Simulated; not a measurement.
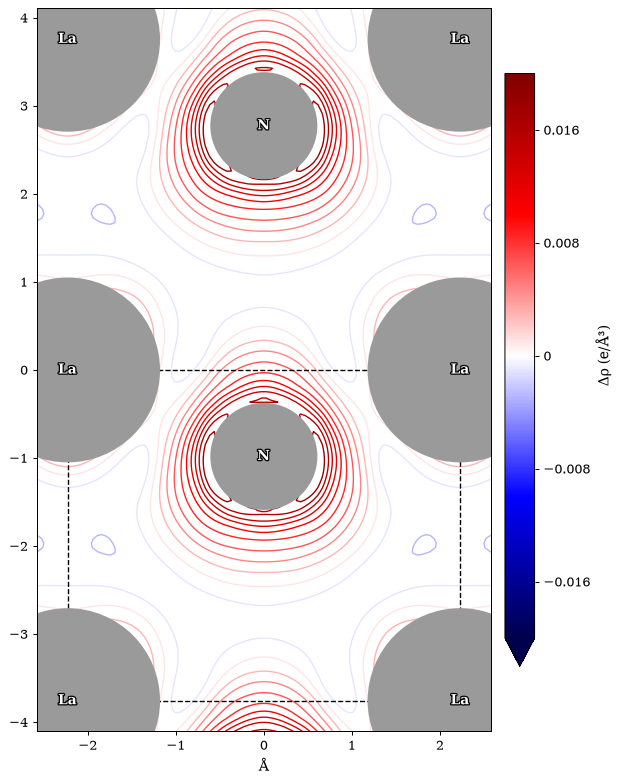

LaN: difference of two self-consistent densities at the same geometry, ρ(r2SCAN) − ρ(PBE), on the (100) plane of the conventional cell. Grey discs cover the cores, where the PAW densities can't be compared. Cores are masked to 1.0 Å (La) and 0.6 Å (N).

Space group P4/nmm. The cell comes from a database of computed structures, not from a measurement.

Both runs: unnamed code, scalar-relativistic, plane waves and PAW, same cutoff, k-points and PAW files (made with PBE).

### What differs between the two levels of theory?

Against PBE, and outside the masked cores, the largest gain lies at the edge of the masked core of N, and the largest loss, 0.005 e/Å³, lies 1.5 Å from a lanthanum nucleus and 1.6 Å from a nitrogen one.
- Bader charges are La +1.64 and N −1.64 e with PBE and La +1.72 and N −1.72 e with r2SCAN.
- At this volume the pressure is 0 GPa with PBE and −1 GPa with r2SCAN.
- The gap on the mesh is 1.69 eV with PBE and 2.01 eV with r2SCAN.

Run times: 53 s (r2SCAN) and 40 s (base cell), on 1 thread of Arm Neoverse N1, on a shared host.
